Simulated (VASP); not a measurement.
## A series of single points on TlCl

System: TlCl (Pm-3m, 2 atoms in the cell).
Method: Kohn-Sham DFT of a periodic cell, PBE, VASP PAW PBE potentials, recommended, no spin polarisation (VASP 6.6.1).

The 7 runs differ only in the geometry, by an even scaling of the cell at fixed fractional positions. The structure derives from an entry of the Crystallography Open Database.

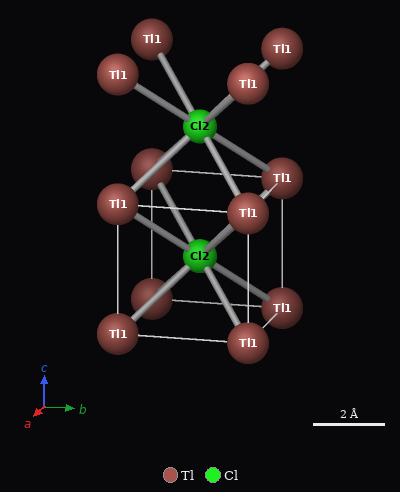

Figure 1. The structure of run 4 (ball-and-stick view of the cell of the calculation, repeated 1 × 1 × 2, seen slightly off an axis; atoms are numbered from 1 in the order of the input).

**INCAR of run 4**
```
PREC = Accurate
ENCUT = 520
EDIFF = 1E-7
ISMEAR = -1
SIGMA = 0.05
LREAL = F
LASPH = T
NELM = 60
ALGO = Normal
ISIF = 2
LWAVE = F
LCHARG = T
GGA = PE
LELF = T
LVHAR = T
NBANDS = 17
```

**KPOINTS of run 4**
```
Automatic mesh
0
Gamma
  7 7 7
```

**POSCAR of run 4**
```
TlCl
1.0
    3.8340000000      0.0000000000      0.0000000000
    0.0000000000      3.8340000000      0.0000000000
    0.0000000000      0.0000000000      3.8340000000
Tl Cl
1 1
Direct
    0.0000000000      0.0000000000      0.0000000000
    0.5000000000      0.5000000000      0.5000000000
```

Command:
```bash
cat potpaw_PBE.64/Tl_d/POTCAR potpaw_PBE.64/Cl/POTCAR > POTCAR
mpirun -np 1 vasp_std > vasp.out
```

Run 2 has the same physical settings and fractional positions; its lattice vectors (Å) are:
```
   3.782183    0.000000    0.000000
   0.000000    3.782183    0.000000
   0.000000    0.000000    3.782183
```

**Results, with one run withheld**

```tsv
run	volume per atom (Å³)	free energy per atom, from the lowest run given (meV)	pressure (GPa)	gap on the mesh (eV)
1	26.488	29.16	3.24	2.46
2	27.052	?	?	?
3	27.615	11.04	1.80	2.52
4	28.179	5.48	1.20	2.54
5	28.743	1.95	0.67	2.57
6	29.306	0.18	0.20	2.59
7	29.870	0.00	−0.23	2.62
```

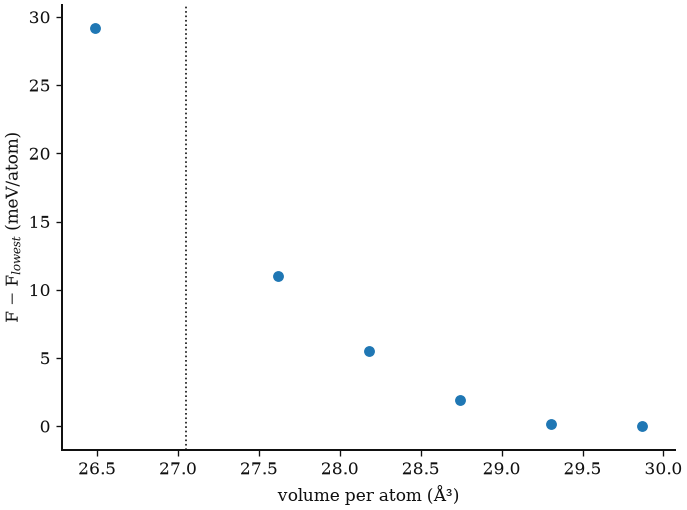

Figure 2. Free energy per atom of the runs given; the dotted line marks run 2.

Fit the runs given and predict run 2.

A cubic polynomial in V^(−2/3) (the Birch–Murnaghan form), fitted to the 6 runs given, misses them by at most 0.01 meV per atom. With x = V^(−2/3) − 0.10761 Å⁻², it reads F = 4.3641 + 2790.2 x + 4.4306e+05 x² + 2.3702e+06 x³ (meV per atom). At run 2 it gives 18.82 meV per atom, and the run itself gives 18.83. The slope of the fit gives a pressure −dF/dV of 2.56 GPa there, and the run prints 2.48 GPa. The two needn't agree exactly: the fit is approximate, and the printed stress carries an error of its own. The fit has its minimum at 29.654 Å³ per atom, where V d²F/dV² gives 22 GPa: the bulk modulus at this level, since symmetry fixes the shape and the positions. The gap on the mesh goes, without turning, from 2.46 eV in run 1 to 2.62 eV in run 7; run 2 has 2.49 eV. These are gaps of this functional on this mesh, which can miss the band edges; they aren't the measured gap.

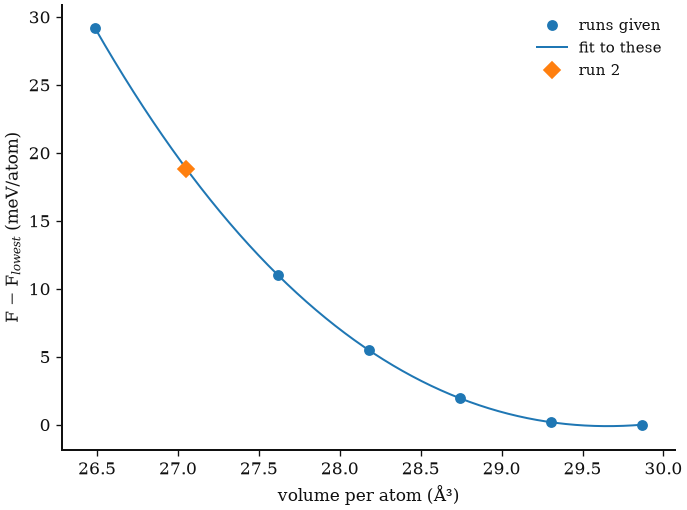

Figure 3. The fit and the withheld run.

**OSZICAR and lines of OUTCAR (run 2)**
```
N       E                     dE             d eps       ncg     rms          rms(c)
DAV:   1     0.988398994444E+02    0.98840E+02   -0.99793E+03   696   0.104E+03
DAV:   2    -0.254642215237E+01   -0.10139E+03   -0.97675E+02   864   0.233E+02
DAV:   3    -0.632774812517E+01   -0.37813E+01   -0.37723E+01   820   0.397E+01
DAV:   4    -0.635423723906E+01   -0.26489E-01   -0.26486E-01   883   0.383E+00
DAV:   5    -0.635459263070E+01   -0.35539E-03   -0.35538E-03   867   0.424E-01    0.347E+00
DAV:   6    -0.600242302595E+01    0.35217E+00   -0.61714E-01   751   0.421E+00    0.221E+00
DAV:   7    -0.597881939543E+01    0.23604E-01   -0.12729E-01   841   0.169E+00    0.133E+00
DAV:   8    -0.597828240426E+01    0.53699E-03   -0.19920E-02   800   0.948E-01    0.296E-01
DAV:   9    -0.597769809156E+01    0.58431E-03   -0.16974E-03   806   0.226E-01    0.117E-01
DAV:  10    -0.597785440290E+01   -0.15631E-03   -0.55764E-04   728   0.119E-01    0.503E-02
DAV:  11    -0.597784395836E+01    0.10445E-04   -0.41769E-05   907   0.418E-02    0.140E-02
DAV:  12    -0.597784404479E+01   -0.86428E-07   -0.26469E-06   759   0.110E-02    0.412E-03
DAV:  13    -0.597784406975E+01   -0.24966E-07   -0.43566E-07   766   0.384E-03
   1 F= -.59778441E+01 E0= -.59778441E+01  d E =-.985788E-10
[... from OUTCAR:]
  free energy    TOTEN  =        -5.97784407 eV
  energy without entropy =       -5.97784407  energy(sigma->0) =       -5.97784407
 E-fermi :   3.9882     XC(G=0):  -9.3390     alpha+bet : -9.7245
  free  energy   TOTEN  =        -5.9778440698 eV
  energy  without entropy=       -5.9778440697  energy(sigma->0) =       -5.97784407
```

Notes: Spin–orbit coupling is left out, which matters for Tl.

Wall time of the runs with 2 atoms in the input: PBE single point, 9 s; PBE equation of state (5 runs), 8.3 to 10 s each. They ran on one MPI rank of AMD EPYC 9R45 (Zen 5). The times give a sense of scale, and aren't a controlled comparison. The hosts were shared with other jobs.
